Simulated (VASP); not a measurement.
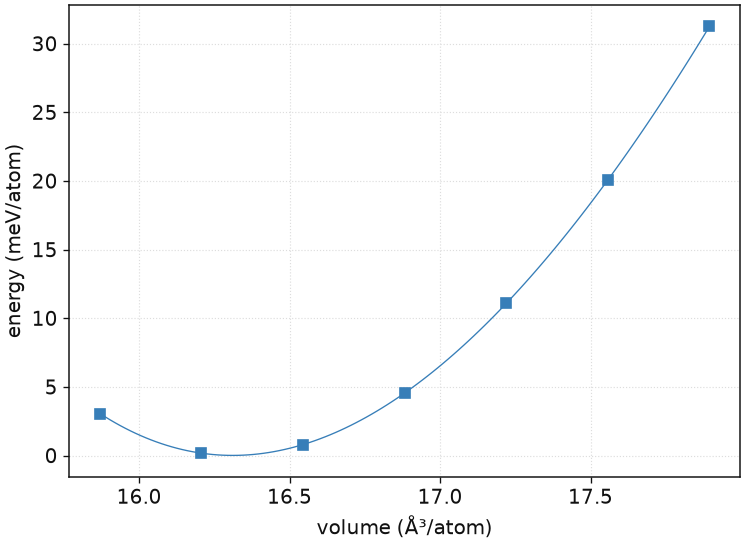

The picture above shows the energy against volume for CuF₂, space group P4/mmm (No. 123).

Starting cell:
```
CELL_PARAMETERS angstrom
3.74701 0.00000 0.00000
0.00000 3.74701 0.00000
0.00000 0.00000 3.60731
ATOMIC_POSITIONS crystal
Cu 0.00000 0.00000 0.00000
F 0.00000 0.50000 0.00000
F 0.50000 0.00000 0.00000
```

How it was computed, with VASP 6.6.1: plane-wave DFT, no spin polarisation; energies at scaled volumes of the given cell, shape and fractions fixed, counted from the fit's minimum, third-order Birch-Murnaghan fit. Level: PBEsol.

```
       setting                                 value
        k mesh                                 7×7×7
   occupations                           Fermi–Dirac
smearing width                               0.05 eV
    potentials  VASP PAW PBE potentials, recommended
   wave cutoff                                520 eV
```

From this curve and the settings, what does the calculation give for the pressure at the same points?

The pressure falls from 1.95 GPa at volume 15.87 Å³/atom to −6.07 GPa at 17.90 Å³/atom, and changes sign near 16.25 Å³/atom.

| volume (Å³/atom) | pressure (GPa) |
| --- | --- |
| 15.87 | 1.95 |
| 16.21 | 0.18 |
| 16.54 | −1.39 |
| 16.88 | −2.78 |
| 17.22 | −4.00 |
| 17.56 | −5.10 |
| 17.90 | −6.07 |

Caveats: the atomic fractions, and in a volume scan the shape, are frozen while scaling, which makes layered, chain and framework solids too stiff.

Wall times with 3 atoms in the input: PBEsol single point, 27 s; PBEsol equation of state (6 runs), 28 s to 3.4 min each. They ran on one MPI rank of Intel Xeon Platinum 8259CL (Skylake/Cascade Lake). Launch command: `mpirun -np 1 vasp_std > vasp.out`. Each time covers all that its run computed. The hosts were shared with other jobs.
